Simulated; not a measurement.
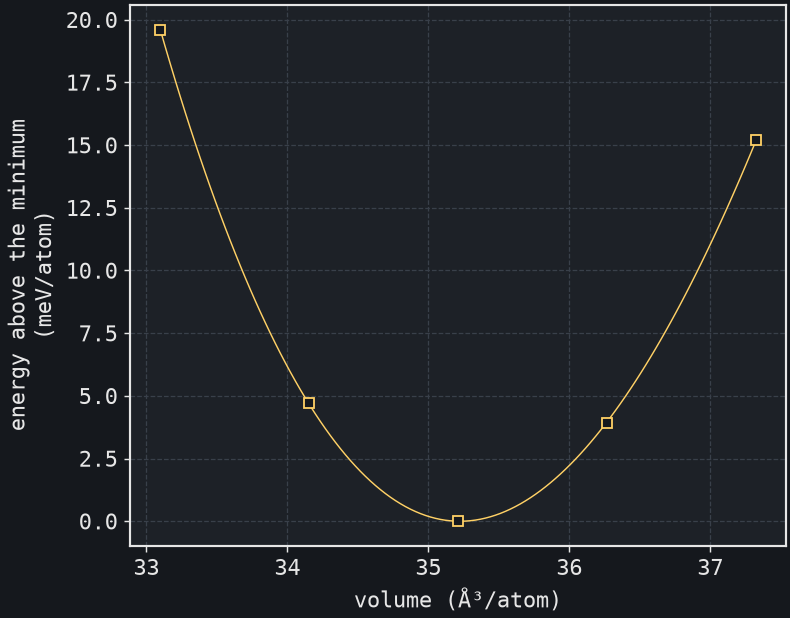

The plot gives the computed energy above the minimum against volume.

Method: third-order Birch-Murnaghan fit to density functional energies at scaled volumes of the given relaxed cell, shape and atoms relaxed at each volume (as far as symmetry leaves them free); energies count from the fitted minimum; plane waves with PAW datasets, Γ-centred k mesh. Level: r2SCAN, no spin polarisation.

Question: For which of these solids was it computed?
A. InSb, F-43m (No. 216)
B. In₃GaN₄, P3m1 (No. 156)
C. Cu, Fm-3m (No. 225)

Answer: A, InSb: energy above the minimum from 0.0 meV/atom to 19.6 meV/atom, V0 35.22 Å³/atom, B0 43.4 GPa. The others give: Cu, energy above the minimum from 0.0 meV/atom to 23.6 meV/atom, V0 11.44 Å³/atom, B0 163 GPa; In₃GaN₄, energy above the minimum from 0.0 meV/atom to 27.1 meV/atom, V0 14.54 Å³/atom, B0 149 GPa.

For In₃GaN₄, limits of the calculation: a crossing between the sampled k points may be missed.

For InSb, limits of the calculation: a crossing between the sampled k points may be missed; the gap is small or closes, and spin-orbit coupling could change it.

Timing: 15 of the runs behind this took 5.9 s to 3.4 min of wall time each (median 20 s), on 1 to 2 threads of various Arm Neoverse and Intel Xeon processors. The hosts were shared with other jobs. The program was a development build.
